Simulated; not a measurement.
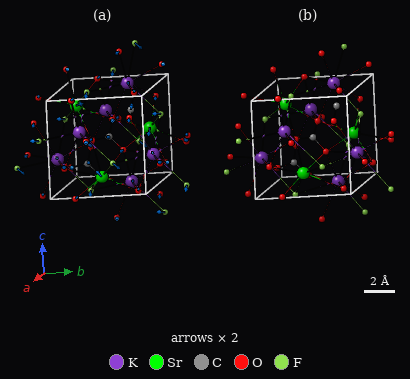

The structure of a defect cell of composition K$_{3}$Sr$_{3}$C$_{3}$O$_{8}$F$_{3}$ (cell charge +2) (started half-way along a vacancy jump, in the symmetry of that start) before (left) and after (right) a relaxation, at one scale. The blue arrows give the displacements, magnified 2 times.

A ball-and-stick model of the cell of the calculation, seen slightly off an axis.

The calculation used DFT PBE, scalar-relativistic, plane waves, PAW.

The input:
```yaml
crystal:
  lattice:
    - [-5.3221511583, 0.0, 4.7563836458]
    - [2.6610755792, -4.6091181059, 4.7563836458]
    - [2.6610755791, 4.6091181059, 4.7563836458]
  atoms:
    - { symbol: K, position: [0.0, 0.3333333333, 0.6666666667] }
    - { symbol: K, position: [0.3333333333, 0.6666666667, 0.0] }
    - { symbol: K, position: [0.6666666667, 1.0, 0.3333333333] }
    - { symbol: Sr, position: [0.1666666667, 0.8333333333, 0.5] }
    - { symbol: Sr, position: [0.5, 0.1666666667, 0.8333333333] }
    - { symbol: Sr, position: [0.8333333333, 0.5, 0.1666666667] }
    - { symbol: C, position: [0.1666666667, 0.1666666667, 0.1666666667] }
    - { symbol: C, position: [0.5, 0.5, 0.5] }
    - { symbol: C, position: [0.8333333333, 0.8333333333, 0.8333333333] }
    - { symbol: O, position: [0.1666666667, 0.3075909634, 0.02574237] }
    - { symbol: O, position: [0.5, 0.6409242967, 0.3590757033] }
    - { symbol: O, position: [0.6409242967, 0.3590757033, 0.5] }
    - { symbol: O, position: [0.9037954817, 0.8333333333, 0.762871185] }
    - { symbol: O, position: [0.3075909634, 0.02574237, 0.1666666667] }
    - { symbol: O, position: [0.02574237, 0.1666666667, 0.3075909634] }
    - { symbol: O, position: [0.3590757033, 0.5, 0.6409242967] }
    - { symbol: O, position: [0.6924090366, 0.8333333333, 0.97425763] }
    - { symbol: F, position: [0.3333333333, 1.0, 0.6666666667] }
    - { symbol: F, position: [0.6666666667, 0.3333333333, 0.0] }
    - { symbol: F, position: [1.0, 0.6666666667, 0.3333333333] }
total_charge: 2
basis:
  ecutwfc: 420
kpoints:
  mp_grid: { grid: [3, 3, 3] }
hamiltonian:
  xc: pbe
scf:
  occupations: { method: gaussian, width: 0.05 }
output:
  forces: true
  stress: true
  eigenvalues: true
  write_density: true
  write_potential: true
  elf: true
  volumetric_format: npy
relax:
  adjacent_minimum: "off"
  f_tol: 0.02
  max_steps: 60
  escape_saddle: false
```

Run as
```bash
dft run input.yaml --threads 4 --pin off --max-ram 9216MiB --backend cpu --events-out ev --progress --plain --runs-dir out
```

Summarise the run.

Answer. The largest moves, 0.40 Å, are those of Sr4, F18 and F20. Sr4 goes along [1 0 −1]. By element the largest moves are Sr 0.40 Å, F 0.39 Å, C 0.29 Å, O 0.24 Å, K 0.14 Å. The cell doesn't change. Among the contacts that change: C9–O13 0.650 → 1.166 Å, K1–F18 3.073 → 3.486 Å, K1–F19 3.073 → 2.693 Å, K2–Sr4 3.886 → 3.583 Å. Among the angles between lasting bonds that change: Sr5–F19–Sr6 180.0° → 155.4°, Sr4–F18–Sr5 180.0° → 156.2°, K2–F18–K3 120.0° → 133.3°. The energy falls by 56.014 eV per cell of the calculation in 12 accepted moves (13 points after the start). The largest force component goes from 340 to 0.02 eV/Å. 1 step only repeated the SCF at the same geometry. The run took 3.1 min on 4 threads of Arm Neoverse V2 (shared host), peak memory 1.1 GiB.

Limits of the set-up: the periodic images lie only 7.1 Å apart, so the values are limited by the cell's size; the cell is charged, on a uniform background, and energies carry no finite-size correction.
